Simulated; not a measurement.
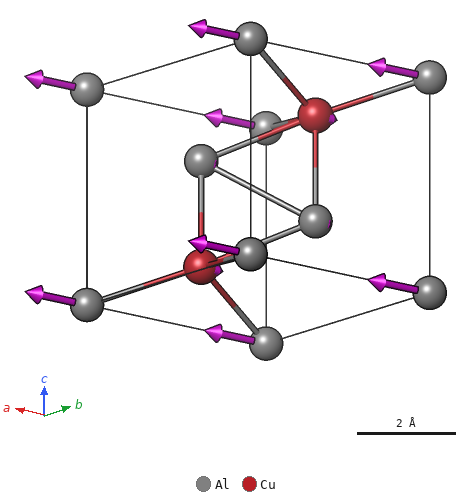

One vibrational mode of a crystal of Al3Cu2 at the zone centre. The purple arrows give the relative displacements of the atoms. A ball-and-stick model of the cell of the calculation, seen from a free direction.

All numbers below come from DFT LDA, scalar-relativistic, plane waves, PAW. (plane-wave cutoff 420 eV; k-point mesh 12 × 12 × 8; occupations fermi dirac; smearing width 0.15 eV; no spin polarisation)

The frequencies depend somewhat on the k-mesh and the smearing.

**Describe the mode and give its frequency.**

This is the E_u mode (doubly degenerate; one member of the set is drawn) at 9.8 THz, optical level 6 of 8, counted from below, infrared-active by symmetry. The Al (1a) sublattice moves against the Cu and Al (2d) sublattices, along a; the kinetic energy is shared as Al 87 %, Cu 13 %. In this calculation the crystal has no gap, so free carriers would screen its infrared response.

Run time: the LDA phonon run behind this took 19 min on 4 threads of Intel Xeon at 2.7 GHz, with a peak memory of 3.2 GiB. Command: `dft run input.yaml --threads 4 --pin off --max-ram 12288MiB --backend cpu --events-out ev --progress --plain --runs-dir out`. The host was shared, and the program was a development build.
